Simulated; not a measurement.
**EuGaGe (P6_3/mmc): the equilibrium volume**

At what volume is EuGaGe (P6_3/mmc) free of pressure?

Computed with an electronic-structure code (DFT PBE, scalar-relativistic, plane waves, PAW, unless a step's input says otherwise).

### Step 1. The starting structure

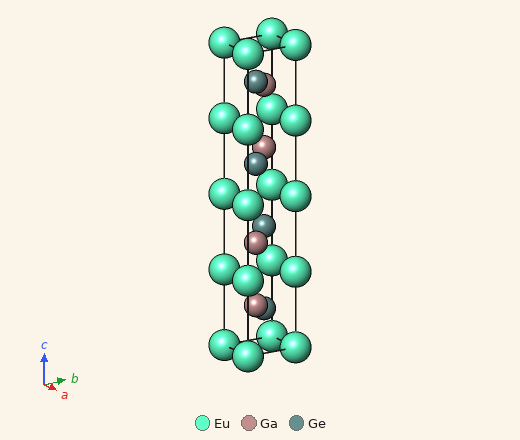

The starting structure, seen slightly off an axis (europium green, gallium pink, germanium teal). Atoms on the faces are drawn again on the opposite ones.

Coordinates:

```cif
data_structure
_symmetry_space_group_name_H-M 'P 1'
_symmetry_Int_Tables_number 1
_cell_length_a 4.2788
_cell_length_b 4.2788
_cell_length_c 18.1009
_cell_angle_alpha 90.000
_cell_angle_beta 90.000
_cell_angle_gamma 120.000
_cell_volume 286.99
loop_
_atom_site_label
_atom_site_type_symbol
_atom_site_fract_x
_atom_site_fract_y
_atom_site_fract_z
_atom_site_occupancy
Eu1 Eu 0.00000 0.00000 0.00000 1
Eu2 Eu 0.00000 0.00000 0.50000 1
Eu3 Eu 0.00000 0.00000 0.25000 1
Eu4 Eu 0.00000 0.00000 0.75000 1
Ga1 Ga 0.66667 0.33333 0.14673 1
Ga2 Ga 0.33333 0.66667 0.64673 1
Ga3 Ga 0.66667 0.33333 0.35327 1
Ga4 Ga 0.33333 0.66667 0.85327 1
Ge1 Ge 0.33333 0.66667 0.11419 1
Ge2 Ge 0.66667 0.33333 0.61419 1
Ge3 Ge 0.33333 0.66667 0.38581 1
Ge4 Ge 0.66667 0.33333 0.88581 1
```

Starting moments: Eu 7.00 μB.

### Step 2. At the starting volume (PBE, 6×6×1 mesh)

input.yaml reads:

```yaml
crystal:
  lattice:
    - [4.27876733, 0.0, 0.0]
    - [-2.13938366, 3.7055212, 0.0]
    - [0.0, 0.0, 18.10093715]
  atoms:
    - { symbol: Eu, position: [0.0, 0.0, 0.0], spin: 7.0 }
    - { symbol: Eu, position: [0.0, 0.0, 0.5], spin: 7.0 }
    - { symbol: Eu, position: [0.0, 0.0, 0.25], spin: 7.0 }
    - { symbol: Eu, position: [0.0, 0.0, 0.75], spin: 7.0 }
    - { symbol: Ga, position: [0.6666666667, 0.3333333333, 0.14673] }
    - { symbol: Ga, position: [0.3333333333, 0.6666666667, 0.64673] }
    - { symbol: Ga, position: [0.6666666667, 0.3333333333, 0.35327] }
    - { symbol: Ga, position: [0.3333333333, 0.6666666667, 0.85327] }
    - { symbol: Ge, position: [0.3333333333, 0.6666666667, 0.11419] }
    - { symbol: Ge, position: [0.6666666667, 0.3333333333, 0.61419] }
    - { symbol: Ge, position: [0.3333333333, 0.6666666667, 0.38581] }
    - { symbol: Ge, position: [0.6666666667, 0.3333333333, 0.88581] }
basis:
  ecutwfc: 420
kpoints:
  mp_grid: { grid: [6, 6, 1] }
hamiltonian:
  xc: pbe
scf:
  occupations: { method: gaussian, width: 0.1 }
  lower_state_search: "off"
output:
  forces: true
  stress: true
  eigenvalues: true
  populations: true
  hubbard: { sites: [{ species: Eu, l: f }] }
magnetization:
  spin_polarized: true
```

On the command line:

```
> dft run input.yaml --threads 8 --pin off --max-ram 14336MiB --backend cpu --events-out ev --progress --plain --runs-dir out
```

Output:

```text
Warning: RAYON_NUM_THREADS=8 ignored (pool sized by the plan → 8); use --threads N
Eu: projections on atomic orbitals take those of the free atom [Kr 4d10] 4f7 5s2 5p6 5d0 6s2, of charge +0.00 (hamiltonian.pseudopotentials.projection_atoms); the dataset's partial waves leave at most 1.0e-3 of an orbital's norm unspanned inside its sphere
Engine: dft, aarch64-unknown-linux-gnu
Pseudopotentials: kind: paw
Pseudopotential: Eu, paw, valence charge 17, recommended cutoff 420 eV (normal), Eu.paw
Pseudopotential: Ga, paw, valence charge 13, recommended cutoff 420 eV (normal), Ga.paw
Pseudopotential: Ge, paw, valence charge 14, recommended cutoff 420 eV (normal), Ge.paw
Functional definition: PBE
  parameter kappa = 0.804
  parameter beta = 0.06672455060314922
  exchange = pbe_x(kappa = kappa, mu = beta*pi^2/3)
  correlation = pbe_c(beta = beta)
Crystal: 12 atoms, lattice volume = 286.991 Å³
Basis set: ecut = 420 eV, 5599 PW (Γ), exchange–correlation on 60×60×250 points (8 copies of the dense FFT grid, shifted against one another)
Bands: 123, of which v1, the nominal top of the filled ones, is band 88 counted from 1 (87 counted from 0)
Symmetry: 24 space group operations
Space group: P63/mmc (ITA 194), of the structure as read, at distance tolerance 6.6e-5 Å
Magnetic group: BNS 194.263 (UNI 1493), of the structure as read, at distance tolerance 6.6e-5 Å
k-points: 7 of 36
Non-local potential: Eu, projectors of the file, l = 0: 3, l = 1: 2, l = 2: 2, l = 3: 3
Non-local potential: Ga, projectors of the file, l = 0: 2, l = 1: 2, l = 2: 3, l = 3: 1
Non-local potential: Ge, projectors of the file, l = 0: 2, l = 1: 2, l = 2: 3, l = 3: 1
PAW form: soft (Blöchl's): semilocal exchange-correlation on the pseudo side does not see the compensation charge
PAW one-centre angular grid: Eu, 590 points (default); XC on 64 Gauss nodes
PAW one-centre angular grid: Ga, 590 points (default); XC on 64 Gauss nodes
PAW one-centre angular grid: Ge, 590 points (default); XC on 64 Gauss nodes
Initial density: superposition of atomic densities (chi_scale 0.1, normalization cell)
Starting moments: Σ|m| = 28 μB on 4 of 12 sites
Initial wavefunctions: pseudopotential atomic-orbital guess
Functional: x = pbe(κ = 0.804, μ = 0.2195149727645171), c = pbe(β = 0.06672455060314922)
SCF iter   1: F=—  HF=-67377.262096 eV  |F-HF|=—  |Δ(HF+E_count)|=         —  Δρ=2.38e-1 (↑2.38e-1 ↓1.81e-1)  dr2=1.10e1  dr2_m=1.15e2  M=29.409 μB ∫|m|=30.002 μB  β_m=1.00  ethr=3.10e-3  ⟨swp⟩=5.6  Hψ=6643  notcnv=0  defer=11
preconditioner: auto → Kerker (q_TF=auto, 2.515 Å⁻¹)  [metal: Δε(μ)=0.123 eV  Ē_g=15.294 eV  σ=0.100 eV  W_gap=0.47  n_scr=80 (ndim 8)  ℏωp=28.4 eV  f_vac=0.000  D(μ)=2.86/eV (n_scr^D=6)]
spin=Collinear: Kerker preconditioning applied to the charge; magnetization (m = ρ↑ − ρ↓) channel mixes plain (no charge-response kernel on spin).
SCF iter   2: F=—  HF=-67350.171039 eV  |F-HF|=—  |Δ(HF+E_count)|=    2.71e1  Δρ=2.83e-2 (↑2.83e-2 ↓2.07e-2)  dr2=1.73e0  dr2_m=1.27e0  M=28.272 μB ∫|m|=28.788 μB  β_m=1.00  ethr=3.10e-3  ⟨swp⟩=3.5  Hψ=4396  notcnv=0  defer=212
SCF iter   3: F=—  HF=-67362.994657 eV  |F-HF|=—  |Δ(HF+E_count)|=    1.28e1  Δρ=1.13e-2 (↑1.13e-2 ↓7.63e-3)  dr2=1.15e0  dr2_m=3.79e-2  M=28.134 μB ∫|m|=28.559 μB  β_m=1.00  ethr=9.81e-4  ⟨swp⟩=3.7  Hψ=3279  notcnv=0  defer=220
SCF iter   4: F=—  HF=-67373.581485 eV  |F-HF|=—  |Δ(HF+E_count)|=    1.06e1  Δρ=6.34e-2 (↑6.34e-2 ↓4.86e-3)  dr2=1.05e1  dr2_m=2.82e0  M=26.064 μB ∫|m|=26.423 μB  β_m=0.30  ethr=6.52e-4  ⟨swp⟩=4.9  Hψ=4307  notcnv=0  defer=222
SCF iter   5: F=—  HF=-67379.751165 eV  |F-HF|=—  |Δ(HF+E_count)|=    6.17e0  Δρ=6.33e-3 (↑6.33e-3 ↓3.94e-3)  dr2=1.81e-1  dr2_m=5.06e-2  M=27.880 μB ∫|m|=28.233 μB  β_m=1.00  ethr=6.52e-4  ⟨swp⟩=4.4  Hψ=3927  notcnv=0  defer=210
SCF iter   6: F=—  HF=-67383.169091 eV  |F-HF|=—  |Δ(HF+E_count)|=    3.42e0  Δρ=2.85e-2 (↑2.85e-2 ↓4.02e-3)  dr2=2.58e0  dr2_m=4.32e-1  M=28.465 μB ∫|m|=28.860 μB  β_m=1.00  ethr=1.03e-4  ⟨swp⟩=5.3  Hψ=4388  notcnv=0  defer=203
SCF iter   7: F=—  HF=-67384.477149 eV  |F-HF|=—  |Δ(HF+E_count)|=    1.31e0  Δρ=1.46e-2 (↑1.46e-2 ↓3.62e-3)  dr2=7.57e-1  dr2_m=1.03e-1  M=28.224 μB ∫|m|=28.582 μB  β_m=1.00  ethr=1.03e-4  ⟨swp⟩=3.7  Hψ=3923  notcnv=0  defer=225
SCF iter   8: F=—  HF=-67385.020422 eV  |F-HF|=—  |Δ(HF+E_count)|=   5.43e-1  Δρ=7.00e-3 (↑7.00e-3 ↓1.80e-3)  dr2=1.91e-1  dr2_m=3.92e-2  M=27.851 μB ∫|m|=28.184 μB  β_m=0.30  ethr=1.03e-4  ⟨swp⟩=4.1  Hψ=3991  notcnv=0  defer=225
Mixer restart at iter 8: flushing history
spin-set hold released at iteration 8 (site moments contracting): the magnetisation degrees of freedom join the quasi-Newton model from the next iteration; the mixer history was flushed
SCF iter   9: F=—  HF=-67385.239896 eV  |F-HF|=—  |Δ(HF+E_count)|=   2.19e-1  Δρ=1.36e-2 (↑1.36e-2 ↓1.57e-3)  dr2=6.64e-1  dr2_m=1.27e-1  M=27.863 μB ∫|m|=28.194 μB  β_m=0.29  ethr=1.03e-4  ⟨swp⟩=4.4  Hψ=4209  notcnv=0  defer=217
[... 4 lines left out ...]
SCF iter  14: F=—  HF=-67385.392041 eV  |F-HF|=—  |Δ(HF+E_count)|=   8.48e-4  Δρ=1.02e-3 (↑1.02e-3 ↓2.98e-4)  dr2=1.83e-3  dr2_m=1.10e-3  M=27.911 μB ∫|m|=28.248 μB  β_m=0.79  ethr=6.64e-7  ⟨swp⟩=2.1  Hψ=2074  notcnv=0  defer=222
SCF iter  15: F=—  HF=-67385.392529 eV  |F-HF|=—  |Δ(HF+E_count)|=   4.88e-4  Δρ=1.42e-3 (↑1.42e-3 ↓7.46e-5)  dr2=6.47e-3  dr2_m=1.34e-3  M=27.909 μB ∫|m|=28.249 μB  β_m=0.74  ethr=6.64e-7  ⟨swp⟩=2.1  Hψ=2474  notcnv=0  defer=222  recentre
SCF iter  16: F=—  HF=-67385.392368 eV  |F-HF|=—  |Δ(HF+E_count)|=   1.61e-4  Δρ=9.93e-4 (↑9.93e-4 ↓5.33e-5)  dr2=3.26e-3  dr2_m=6.45e-4  M=27.920 μB ∫|m|=28.261 μB  β_m=0.54  ethr=6.64e-7  ⟨swp⟩=1.1  Hψ=1495  notcnv=0  defer=222
SCF iter  17: F=—  HF=-67385.392247 eV  |F-HF|=—  |Δ(HF+E_count)|=   1.21e-4  Δρ=4.57e-4 (↑4.57e-4 ↓2.72e-5)  dr2=6.98e-4  dr2_m=1.34e-4  M=27.931 μB ∫|m|=28.273 μB  β_m=0.33  ethr=6.64e-7  ⟨swp⟩=1.0  Hψ=1494  notcnv=0  defer=222
SCF iter  18: F=—  HF=-67385.392209 eV  |F-HF|=—  |Δ(HF+E_count)|=   3.84e-5  Δρ=4.64e-5 (↑4.64e-5 ↓1.56e-5)  dr2=4.94e-6  dr2_m=1.18e-6  M=27.944 μB ∫|m|=28.287 μB  β_m=0.61  ethr=3.97e-7  ⟨swp⟩=1.4  Hψ=1512  notcnv=0  defer=222
SCF iter  19: F=—  HF=-67385.391803 eV  |F-HF|=—  |Δ(HF+E_count)|=   4.06e-4  Δρ=4.96e-5 (↑4.96e-5 ↓6.73e-6)  dr2=9.30e-6  dr2_m=1.69e-6  M=27.942 μB ∫|m|=28.285 μB  β_m=0.61  ethr=2.80e-9  ⟨swp⟩=2.0  Hψ=2439  notcnv=0  defer=222
SCF iter  20: F=—  HF=-67385.391803 eV  |F-HF|=—  |Δ(HF+E_count)|=   3.32e-7  Δρ=6.70e-6 (↑6.70e-6 ↓2.63e-6)  dr2=1.64e-7  dr2_m=2.95e-8  M=27.943 μB ∫|m|=28.286 μB  β_m=0.69  ethr=2.80e-9  ⟨swp⟩=1.7  Hψ=1631  notcnv=0  defer=222
SCF iter  21: F=—  HF=-67385.391803 eV  |F-HF|=—  |Δ(HF+E_count)|=   3.59e-8  Δρ=1.21e-5 (↑1.21e-5 ↓1.42e-6)  dr2=5.75e-7  dr2_m=1.03e-7  M=27.943 μB ∫|m|=28.286 μB  β_m=0.69  ethr=5.68e-11  ⟨swp⟩=12.2  Hψ=8823  notcnv=0
SCF iter  22: F=—  HF=-67385.391803 eV  |F-HF|=—  |Δ(HF+E_count)|=   6.30e-9  Δρ=5.37e-6 (↑5.37e-6 ↓6.14e-7)  dr2=1.29e-7  dr2_m=1.83e-8  M=27.943 μB ∫|m|=28.286 μB  β_m=0.61  ethr=9.31e-11  ⟨swp⟩=2.0  Hψ=1799  notcnv=0
SCF iter  23: F=-67385.391803 eV  HF=-67385.391803 eV  |F-HF|=7.84e-9  |Δ(HF+E_count)|=   2.18e-9  Δρ=1.58e-6 (↑1.58e-6 ↓2.76e-7)  dr2=8.02e-9  dr2_m=1.74e-9  M=27.943 μB ∫|m|=28.286 μB  ethr=5.68e-11  ⟨swp⟩=3.5  Hψ=4571  notcnv=0
SCF 1 converged in 23 iterations: F = -67385.391803 eV  dr2 = 8.02e-9
SCF converged after 23 iterations
Magnetization: 27.9430 μB (101.9715 up, 74.0285 down)
Absolute magnetization: 28.2881 μB (∫|ρ↑−ρ↓|, with the PAW one-centre terms)
Spin contamination: 0.1397 ħ² per cell (⟨S²⟩ above its minimum at these occupations)
Per-site moments (μB) at R_I (Å): [(6.785429667297464, 1.3286651532046239), (6.7854296672974606, 1.3286651532046239), (6.701938881630214, 1.277874033129), (6.701938881630213, 1.277874033129), (0.009447795234853604, 1.0475829492505901), (0.009447795234853886, 1.0475829492505904), (0.009447795234854112, 1.0475829492505901), (0.00944779523485389, 1.0475829492505904), (-0.02625812238437014, 1.0475829492505901), (-0.02625812238437007, 1.0475829492505904), (-0.02625812238437038, 1.0475829492505901), (-0.026258122384369764, 1.0475829492505904)]
Free energy (F): -67385.391803 eV
Harris-Foulkes:  -67385.391803 eV  (|F-HF|=7.84e-9)
Internal energy: -67385.346651 eV  (E = F + TS)
E sigma→0 (E₀):  -67385.369227 eV
Entropy (-TS):   -0.045152 eV (-3.763 meV/atom)
Fermi energy:    10.726676 eV
--- Per-component energies (eV) ---
  E_band       = -610.851857
  E_kinetic    = 2325.955071
  E_local      = -24465.914459  (includes V_loc(G=0)·N_el)
  E_nonlocal   = 5230.170664
  E_hartree    = 10680.374479
  E_xc         = -1297.707067
  E_vxc        = -1314.825427  (∫ρ·V_xc dr)
  E_paw        = -41562.010082  (= ΣΔE_a)
  E_vpaw       = -3746.981004  (= ΣTr[D̂ρ^β])
  E_aug_tail   = 0.000750  (compensation charges beyond the density's cutoff)
  E_ewald      = -18296.216006
  E_smearing   = -0.045152  (= −TS)
  E_closure    = -0.000000  (closes the sum)
  Σ components = -67385.391803   (vs F -67385.391803, Δ=0.00e0)
--- Forces (eV/Å), atoms counted from 1 ---
  atom   1  Eu    -0.00000000     0.00000000     0.00000000
  atom   2  Eu    -0.00000000     0.00000000     0.00000000
  atom   3  Eu    -0.00000000    -0.00000000     0.00000000
  atom   4  Eu     0.00000000     0.00000000    -0.00000000
  atom   5  Ga    -0.00000000     0.00000000     0.06136784
  atom   6  Ga    -0.00000000    -0.00000000     0.06136784
  atom   7  Ga     0.00000000     0.00000000    -0.06136784
  atom   8  Ga    -0.00000000    -0.00000000    -0.06136784
  atom   9  Ge    -0.00000000    -0.00000000    -0.15760910
  atom  10  Ge    -0.00000000     0.00000000    -0.15760910
  atom  11  Ge    -0.00000000    -0.00000000     0.15760910
  atom  12  Ge    -0.00000000     0.00000000     0.15760910
  max |Σ_I F_I| component: 5.44e-17 eV/Å
--- Stress (GPa, compression-positive) ---
       -0.498096      -0.000000      -0.000000
       -0.000000      -0.498096      -0.000000
       -0.000000      -0.000000      -1.387142
  P = ⅓ Tr σ = -0.7944 GPa (-7.944 kbar)
--- Band table (eV; the first three rows and the last of 14) ---
  k-point 0 ↑: bands = ["-30.5524", "-30.5524", "-30.4864", "-30.4864", "-13.5439", "-13.5439", "-13.5438", "-13.5438", "-13.5431", "-13.5431", "-13.5431", "-13.5431", "-13.5019", "-13.5019", "-13.5017", "-13.5017", "-13.5016", "-13.5016", "-13.5015", "-13.5015", "-13.4934", "-13.4933", "-13.4932", "-13.4931", "-9.4219", "-9.3831", "-9.3664", "-9.3267", "-9.2286", "-9.2286", "-9.2284", "-9.2284", "-9.1561", "-9.1561", "-9.1560", "-9.1560", "-4.1572", "-4.1572", "-4.1569", "-4.1569", "-4.1450", "-4.1450", "-4.1447", "-4.1447", "-4.1407", "-4.1407", "-4.1186", "-4.1186", "-4.1025", "-4.1025", "-4.1017", "-4.1017", "-4.0972", "-4.0972", "-4.0963", "-4.0963", "0.1736", "0.4715", "0.5199", "0.8809", "5.8045", "6.6385", "7.1362", "8.5658", "9.4217", "9.4217", "9.6203", "9.6203", "9.6374", "9.6374", "9.6591", "9.8124", "9.8124", "10.0390", "10.2752", "10.2764", "10.2857", "10.3414", "10.3536", "10.3536", "10.3637", "10.3637", "10.3969", "10.3969", "10.3982", "10.4345", "10.4532", "10.4532", "10.4714", "10.4714", "10.4724", "10.4724", "10.5057", "10.5057", "10.5363", "10.5363", "10.5848", "10.5848", "10.6341", "10.6530", "10.8840", "10.9886", "11.0603", "11.0603", "11.2707", "11.6696", "11.6696", "11.9757", "11.9757", "12.1293", "12.1688", "12.1688", "12.2930", "12.8272", "12.8272", "13.2311", "13.2311", "13.6289", "13.6289", "13.7239", "14.0721", "14.0721", "14.3183"]
[... 3 lines left out ...]
--- Löwdin populations: 12 sites ---
  site symbol       q [e]    m [muB]
     0     Eu     16.7217     7.0570
     1     Eu     16.7217     7.0570
     2     Eu     16.8093     6.9362
     3     Eu     16.8093     6.9362
     4     Ga     13.1433     0.0356
     5     Ga     13.1433     0.0356
     6     Ga     13.1433     0.0356
     7     Ga     13.1433     0.0356
     8     Ge     14.0545    -0.0537
     9     Ge     14.0545    -0.0537
    10     Ge     14.0545    -0.0537
    11     Ge     14.0545    -0.0537
  spilling = 0.000834 (of n_electrons = 176.000000)
--- Occupation matrices: 4 shells (Löwdin-built; ε = 2.00e-2, provisional) ---
  Eu0 f_4F: site group D3d (-3m)
  Eu0 f_4F up     Tr n = 6.8047  λ = 0.948 0.968 0.968 0.968 0.982 0.982 0.989  [y(3x2-y2) 1.00 A2u(1.00) | 6× xz2 0.17 Eu(0.67)]
  Eu0 f_4F dn     Tr n = 0.0235  λ = 0.001 0.001 0.003 0.003 0.005 0.005 0.005  [7× z3 0.14 Eu(0.57)]
  Eu1 f_4F: site group D3d (-3m)
  Eu1 f_4F up     Tr n = 6.8047  λ = 0.948 0.968 0.968 0.968 0.982 0.982 0.989  [y(3x2-y2) 1.00 A2u(1.00) | 6× xz2 0.17 Eu(0.67)]
  Eu1 f_4F dn     Tr n = 0.0235  λ = 0.001 0.001 0.003 0.003 0.005 0.005 0.005  [7× z3 0.14 Eu(0.57)]
  Eu2 f_4F: site group D3h (-6m2)
  Eu2 f_4F up     Tr n = 6.7649  λ = 0.944 0.944 0.953 0.967 0.984 0.984 0.990  [7× z3 0.14 E''(0.29)]
  Eu2 f_4F dn     Tr n = 0.0278  λ = 0.002 0.003 0.004 0.004 0.005 0.005 0.005  [7× z3 0.14 E''(0.29)]
  Eu3 f_4F: site group D3h (-6m2)
  Eu3 f_4F up     Tr n = 6.7649  λ = 0.944 0.944 0.953 0.967 0.984 0.984 0.990  [7× z3 0.14 E''(0.29)]
  Eu3 f_4F dn     Tr n = 0.0278  λ = 0.002 0.003 0.004 0.004 0.005 0.005 0.005  [7× z3 0.14 E''(0.29)]
  Tr n, λ and their labels are of the run-group-symmetrised matrices; stabiliser: 24 of 48 elements of G0×{1,Θ} (closed), max defect 4.4e-15 at τ = 4.2e-3
```

Run time: 12 s. Hardware: 8 threads of Arm Neoverse V1, shared host; peak memory 1.5 GiB.

In short: volume 23.916 Å³/atom, pressure -0.79 GPa, a metal on this mesh, spin moments in the atoms' spheres Eu 6.79, 6.70 μB.

(Continued in part 2 of 2.)
